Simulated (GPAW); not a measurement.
# La (Im-3m) in GPAW: convergence with convergence criteria

Aim: find how far convergence criteria must go before the results for La settle, at PBE. This setting moves, with any that are tied to it; all else stays.

Program: GPAW 26.7.0. These are calculated values, not measurements. Logs are shortened: lines on timing, memory, paths and dates and some standing lists are left out, and cuts for length are marked. The log counts tension as positive stress, the text compression.

## 1. The crystal as given

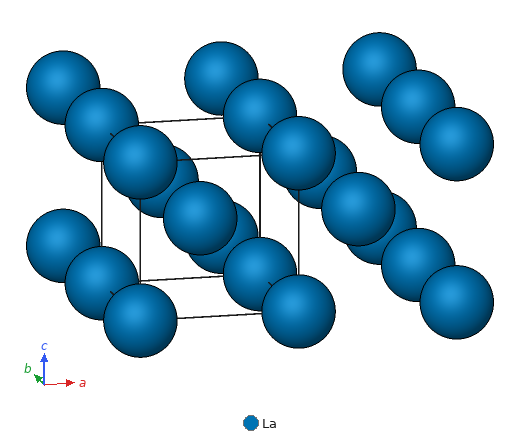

The structure, seen slightly off an axis (lanthanum blue).

This isn't the form of La at room conditions, which is double hcp.

## 2. With convergence criteria density=0.001 energy=0.01 eigenstates=0.0001

The input, run.py:

```python
from ase import Atoms
from ase.dft.bandgap import bandgap
from ase.io import write
from ase.units import GPa
from gpaw import GPAW, PW

atoms = Atoms(['La'],
              cell=[[-2.123831071, 2.123831071, 2.123831071],
                    [2.123831071, -2.123831071, 2.123831071],
                    [2.123831071, 2.123831071, -2.123831071]],
              scaled_positions=[[0.0, 0.0, 0.0]],
              pbc=True)

calc = GPAW(mode=PW(800),
            xc='PBE',
            kpts={'size': (9, 9, 9), 'gamma': True},
            occupations={'name': 'fermi-dirac', 'width': 0.05},
            nbands=16,
            convergence={'density': 0.001, 'energy': 0.01, 'eigenstates': 0.0001},
            maxiter=100,
            txt='gpaw.txt')
atoms.calc = calc
energy = atoms.get_potential_energy()
forces = atoms.get_forces()
stress = atoms.get_stress()
calc.write('gs.gpw')
write('result.traj', atoms)
print(f'Energy: {energy:.6f} eV')
print('Forces (eV/A):')
print(forces.round(4))
print('Stress (GPa):', (stress / GPa).round(3))
print('Fermi level:', round(calc.get_fermi_level(), 4), 'eV')
print(f'Gap: {bandgap(calc)[0]:.4f} eV, direct: {bandgap(calc, direct=True)[0]:.4f} eV')
```

Potentials or basis: GPAW PAW data sets (gpaw-data 1.2.1), pw.

On the command line:

```bash
$ OMP_NUM_THREADS=1 python run.py
```

It took 11 s on 1 thread of Intel Xeon Platinum 8488C (Sapphire Rapids), shared host; peak memory 0.18 GiB.

Results:

| Quantity | Value |
| --- | --- |
| Free energy | -4.6216 eV |
| Pressure | -0.5 GPa |
| Band gap on the k mesh | none (metal or under the smearing width) |

## 3. With convergence criteria default

Edit run.py of step 2 so:

```diff
@@ -18,3 +18,2 @@
             nbands=16,
-            convergence={'density': 0.001, 'energy': 0.01, 'eigenstates': 0.0001},
             maxiter=100,
```

Potentials or basis: GPAW PAW data sets (gpaw-data 1.2.1), pw.

On the command line:

```bash
$ OMP_NUM_THREADS=1 python run.py
```

Wall time 14 s (1 thread of Intel Xeon Platinum 8488C (Sapphire Rapids), shared host); peak memory 0.19 GiB.

It converged, with:

| Property | Result |
| --- | --- |
| Free energy | -4.6216 eV |
| Pressure | -0.5 GPa |
| Band gap on the k mesh | none (metal or under the smearing width) |

## 4. With convergence criteria density=1e-05 energy=1e-05

Edit run.py of step 3 so:

```diff
@@ -18,2 +18,3 @@
             nbands=16,
+            convergence={'density': 1e-05, 'energy': 1e-05},
             maxiter=100,
```

On the command line:

```bash
$ OMP_NUM_THREADS=1 python run.py
```

Wall time 15 s (1 thread of Intel Xeon Platinum 8488C (Sapphire Rapids), shared host); peak memory 0.19 GiB.

Results (log left out):

- Free energy: -4.6216 eV
- Pressure: -0.5 GPa
- Band gap on the k mesh: none (metal or under the smearing width)

## 5. With convergence criteria density=1e-05 forces=0.0001

Edit run.py of step 4 so:

```diff
@@ -18,3 +18,3 @@
             nbands=16,
-            convergence={'density': 1e-05, 'energy': 1e-05},
+            convergence={'density': 1e-05, 'forces': 0.0001},
             maxiter=100,
```

On the command line:

```bash
$ OMP_NUM_THREADS=1 python run.py
```

Wall time 16 s (1 thread of Intel Xeon Platinum 8488C (Sapphire Rapids), shared host); peak memory 0.19 GiB.

Results (log left out):

- Free energy: -4.6216 eV
- Pressure: -0.5 GPa
- Band gap on the k mesh: none (metal or under the smearing width)

## 6. With convergence criteria density=1e-06 energy=1e-06 eigenstates=1e-10

Edit run.py of step 5 so:

```diff
@@ -18,3 +18,3 @@
             nbands=16,
-            convergence={'density': 1e-05, 'forces': 0.0001},
+            convergence={'density': 1e-06, 'energy': 1e-06, 'eigenstates': 1e-10},
             maxiter=100,
```

Potentials or basis: GPAW PAW data sets (gpaw-data 1.2.1), pw.

On the command line:

```bash
$ OMP_NUM_THREADS=1 python run.py
```

gpaw.txt:

```text
__  _  _
 | _ |_)|_||  |
 |__||  | ||/\| - 26.7.0

Input parameters:
  mode=PW(ecut=800.0),
  convergence={'density': 1e-06, 'energy': 1e-06, 'eigenstates': 1e-10},
  kpts=MonkhorstPack(size=(9, 9, 9), gamma=True),
  maxiter=100,
  nbands=16,
  occupations=Occupations(name='fermi-dirac', width=0.05),
  xc=XC(name='PBE')

Diagonalizing LCAO Hamiltonian
Converting LCAO to pw mode

       La

Atoms  # Å, Bohr magnetons
|   | symbol |        x |        y |        z |    initial magnetic moments |
|---|--------|----------|----------|----------|-----------------------------|
| 0 |     La | 0.000000 | 0.000000 | 0.000000 | ( 0.0000,  0.0000,  0.0000) |

Unit cell  # Å
| periodic |         x |         y |         z |  lengths |     angles |
|----------|-----------|-----------|-----------|----------|------------|
|      yes | -2.123831 |  2.123831 |  2.123831 | 3.678583 | 109.471221 |
|      yes |  2.123831 | -2.123831 |  2.123831 | 3.678583 | 109.471221 |
|      yes |  2.123831 |  2.123831 | -2.123831 | 3.678583 | 109.471221 |

Number of symmetries: 48
Symmetry operations  # r_c * U_cc + t_c -> r_c
|    | kind |            matrix            |
|----|------|------------------------------|
|  0 |  σ   |  1, 1, 1,  0, 0,-1,  0,-1, 0 |
|  1 |  C4  |  1, 1, 1,  0, 0,-1, -1, 0, 0 |
|  2 |  C2  |  1, 1, 1,  0,-1, 0,  0, 0,-1 |
|  3 |  S6  |  1, 1, 1,  0,-1, 0, -1, 0, 0 |
|  4 |  S6  |  1, 1, 1, -1, 0, 0,  0, 0,-1 |
|  5 |  C4  |  1, 1, 1, -1, 0, 0,  0,-1, 0 |
|  6 |  E   |  1, 0, 0,  0, 1, 0,  0, 0, 1 |
|  7 |  σ   |  1, 0, 0,  0, 1, 0, -1,-1,-1 |
|  8 |  σ   |  1, 0, 0,  0, 0, 1,  0, 1, 0 |
|  9 |  C3  |  1, 0, 0,  0, 0, 1, -1,-1,-1 |
| 10 |  C3  |  1, 0, 0, -1,-1,-1,  0, 1, 0 |
| 11 |  σ   |  1, 0, 0, -1,-1,-1,  0, 0, 1 |
| 12 |  σ   |  0, 1, 0,  1, 0, 0,  0, 0, 1 |
| 13 |  C2  |  0, 1, 0,  1, 0, 0, -1,-1,-1 |
| 14 |  C3  |  0, 1, 0,  0, 0, 1,  1, 0, 0 |
| 15 |  S4  |  0, 1, 0,  0, 0, 1, -1,-1,-1 |
| 16 |  S4  |  0, 1, 0, -1,-1,-1,  1, 0, 0 |
| 17 |  C3  |  0, 1, 0, -1,-1,-1,  0, 0, 1 |
| 18 |  C3  |  0, 0, 1,  1, 0, 0,  0, 1, 0 |
| 19 |  S4  |  0, 0, 1,  1, 0, 0, -1,-1,-1 |
| 20 |  σ   |  0, 0, 1,  0, 1, 0,  1, 0, 0 |
[... 120 lines left out ...]

occupation numbers:
  Fermi-Dirac:
    width: 0.0500  # eV

poisson solver:
  ecut: 6400.0  # eV

xc functional:
  name: PBE with 2 nearest neighbor stencil

convergence criteria:
- Maximum integral of absolute [dens]ity change: 1e-06 electrons / valence electron
- Maximum [total energy] change in last 3 cyles: 1e-06 eV / valence electron
- Maximum integral of absolute [eigenst]ate change: 1e-10 eV^2 / valence electron
maximum number of iterations: 100

SCF iterations
|iter     | |      energy | eigst |  dens |
|---------|-|-------------|-------|-------|
|iter:   1| |   -4.715485 | -1.09 |       |
|iter:   2| |   -4.696181 | -3.09 | -1.37 |
|iter:   3| |   -4.606047 | -1.74 | -1.41 |
|iter:   4| |   -4.607346 | -3.83 | -2.24 |
|iter:   5| |   -4.608085 | -3.91 | -2.50 |
|iter:   6| |   -4.608092 | -5.62 | -3.47 |
|iter:   7| |   -4.608096 | -6.26 | -3.86 |
|iter:   8| |   -4.608097c| -7.46 | -4.59 |
|iter:   9| |   -4.608097c| -8.76 | -5.11 |
|iter:  10| |   -4.608097c|-10.55c| -5.97 |
|iter:  11| |   -4.608097c|-11.45c| -7.30c|

Converged in 11 steps
Energy contributions relative to reference atoms: (reference = -231113.122721)

Energy contributions:
  Kinetic:           6.446878
  Coulomb:          -3.451115
  Zero:             -0.339109
  External:          0.000000
  Xc:               -7.251245
  Entropy:          -0.027014
  Spinorbit:         0.000000
  ----------------------------
  Free energy:      -4.621604
  Extrapolated:     -4.608097

dipole moment: (-13.628176, -13.628176, -13.628176)  # |e|*Ang

Fermi level: 9.376
Eigenvalues  # (at kpt = [0.000, 0.000, 0.000])
| band index |      eig [eV] | occ [0-2] |
|------------|---------------|-----------|
|          0 |       -23.578 |     2.000 |
|          1 |        -6.585 |     2.000 |
|          2 |        -6.585 |     2.000 |
|          3 |        -6.585 |     2.000 |
|          4 |         6.137 |     2.000 |
|          5 |        10.826 |     0.000 |
|          6 |        10.826 |     0.000 |
|          7 |        10.826 |     0.000 |
|          8 |        10.845 |     0.000 |
|          9 |        10.845 |     0.000 |
|         10 |        10.845 |     0.000 |
|         11 |        11.527 |     0.000 |
|         12 |        11.527 |     0.000 |
|        ... |               |           |
|         15 |        13.010 |     0.000 |

No gap
No difference between direct/indirect transitions

Forces  # eV/Ang
|       x |       y |       z |
|---------|---------|---------|
| 0.00000 | 0.00000 | 0.00000 |  # La   0

Stress tensor  # eV/Ang^3
|         x |         y |         z |
|-----------|-----------|-----------|
|  0.002880 | -0.000000 |  0.000000 |
| -0.000000 |  0.002880 | -0.000000 |
|  0.000000 | -0.000000 |  0.002880 |

# Writing to gs.gpw (mode='')
```

stdout:

```text
Energy: -4.608097 eV
Forces (eV/A):
[[0. 0. 0.]]
Stress (GPa): [ 0.461  0.461  0.461 -0.     0.    -0.   ]
Fermi level: 9.376 eV
Gap: 0.0000 eV, direct: 0.0000 eV
```

Wall time 17 s (1 thread of Intel Xeon Platinum 8488C (Sapphire Rapids), shared host); peak memory 0.19 GiB.

Results:

| Property | Result |
| --- | --- |
| Free energy | -4.6216 eV |
| Pressure | -0.5 GPa |
| Band gap on the k mesh | none (metal or under the smearing width) |

## 7. Summary

| convergence criteria | energy less the tightest run, at zero smearing (meV/atom) | SCF cycles | CPU time (s) | peak memory (GiB) |
| --- | --- | --- | --- | --- |
| density=0.001 energy=0.01 eigenstates=0.0001 | 0.00 | 6 | 11 | 0.18 |
| default | 0.00 | 8 | 14 | 0.19 |
| density=1e-05 energy=1e-05 | 0.00 | 9 | 15 | 0.19 |
| density=1e-05 forces=0.0001 | 0.00 | 10 | 16 | 0.19 |
| density=1e-06 energy=1e-06 eigenstates=1e-10 | 0.00 | 11 | 17 | 0.19 |

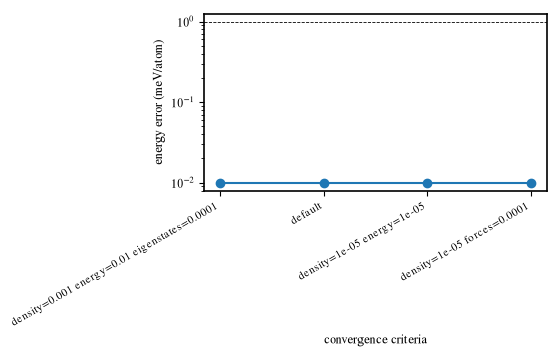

Size of the energy error against the tightest run, which is left out; errors under 0.01 meV/atom are drawn at 0.01, and the dashed line marks 1 meV/atom.

Against the tightest run, the energy stays within 1 meV/atom from density=0.001 energy=0.01 eigenstates=0.0001 on. The tightest run that finished is the yardstick and may itself not be fully converged.

Caveats: one-centre terms of the f shell are cut off.
